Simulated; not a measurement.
## Electronic structure of GaP in real space

The calculation's input:

```
crystal:
  lattice:
    - [-1.8972662909, -3.2861616113, 0.0]
    - [1.8972662909, -3.2861616113, 0.0]
    - [0.1581055242, -1.9169276066, 18.9014731021]
  atoms:
    - { symbol: Ga, position: [0.9743428901, 0.9657905201, 0.1026284396] }
    - { symbol: Ga, position: [0.2243428901, 0.1880127424, 0.4359617729] }
    - { symbol: Ga, position: [0.4743428901, 0.4102349646, 0.7692951062] }
    - { symbol: Ga, position: [0.9423321099, 0.9231094799, 0.2306715604] }
    - { symbol: Ga, position: [0.1923321099, 0.1453317021, 0.5640048938] }
    - { symbol: Ga, position: [0.4423321099, 0.3675539243, 0.8973382271] }
    - { symbol: P, position: [0.8188287261, 0.7584383015, 0.7246850955] }
    - { symbol: P, position: [0.3188287261, 0.3139938571, 0.0580184288] }
    - { symbol: P, position: [0.5688287261, 0.5362160793, 0.3913517622] }
    - { symbol: P, position: [0.8478462739, 0.7971283652, 0.6086149045] }
    - { symbol: P, position: [0.0978462739, 0.0193505874, 0.9419482378] }
    - { symbol: P, position: [0.5978462739, 0.5749061429, 0.2752815712] }
basis:
  ecutwfc: 420
kpoints:
  mp_grid: { grid: [8, 8, 2] }
hamiltonian:
  xc: lda
  pseudopotentials: { kind: paw, paw: { folder: soft_1 } }
scf:
  occupations: { method: gaussian, width: 0.05 }
output:
  forces: true
  stress: true
  eigenvalues: true
  write_density: true
  write_potential: true
  elf: true
  volumetric_format: npy
```

Command:

```sh
dft run input.yaml --threads 2 --pin off --max-ram 4096MiB --backend cpu --events-out ev --progress --plain --runs-dir out
```

Below, planes, directions and counts refer to the conventional cell (a = 3.79 Å, b = 3.79 Å, c = 19.00 Å, α = 85.23°, β = 84.75°, γ = 60.00°).

Space group P-1; a point of a scan over the structure, not its minimum; a cell that goes back to a database of computed crystals (as listed there, or changed since), not necessarily the ambient phase; not relaxed (largest force 0.6 eV/Å); PAW files of the earlier set (soft_1).

Computed with an electronic-structure code, DFT LDA, scalar-relativistic, plane waves, PAW.

The density is the valence pseudo-density of a PAW calculation; it isn't the true density close to the nuclei.

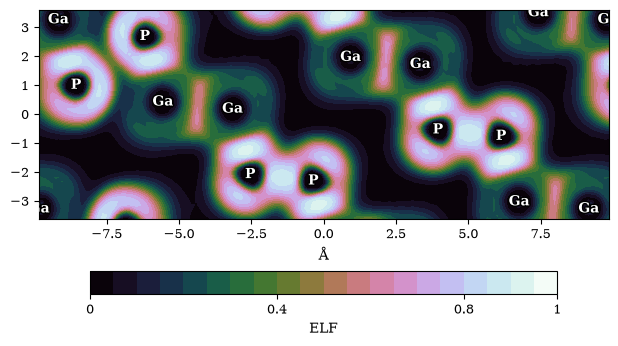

Figure 1. ELF on the (11̄0) plane of the conventional cell.

Question: Read the bonding off the picture.

Answer: Atoms in the plane: Ga and P.
P–P (2.19 Å): the ELF peaks at about 0.90 between the atoms.
Ga–P (2.35 Å): the ELF peaks at about 0.90 in the valence shell of P, 0.8 Å from its nucleus, and is about 0.70 at the midpoint.
Ga–Ga (2.42 Å): the ELF peaks at about 0.60 between the atoms.
The ELF also peaks beside P, away from the bonds: lone-pair regions.

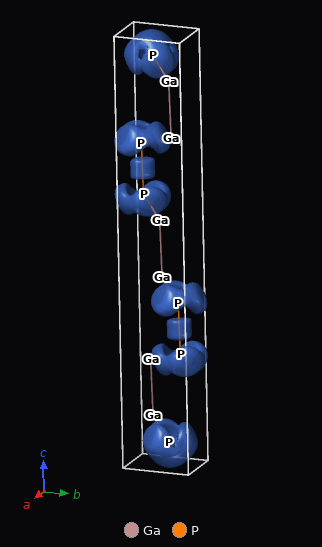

Figure 2. Isosurface of the electron localisation function at 0.75 (blue), seen slightly off an axis. Only the valence region is drawn (cores and ρ < 0.01 e/Å³ removed). Sticks mark near contacts.

Question: Identify the bonds, lone pairs and shells in this picture.

Answer: The ELF exceeds this value in two regions between bonded P–P atoms and six regions on P in which the atom's valence shell and bonds are merged, counted in one cell of 12 atoms. Any copies at cell faces, edges or corners count once.

Question: Does the calculation make it a metal, or give it a gap?

Answer: It is metallic or semimetallic at this level of theory: no gap opens.

The LDA single point behind this (12 atoms in its input) took 24 s of wall time on 2 threads of Intel Xeon 6975P-C (Granite Rapids), with a peak memory of 0.99 GiB. The host was shared, so the time is rough. The program was a development build.
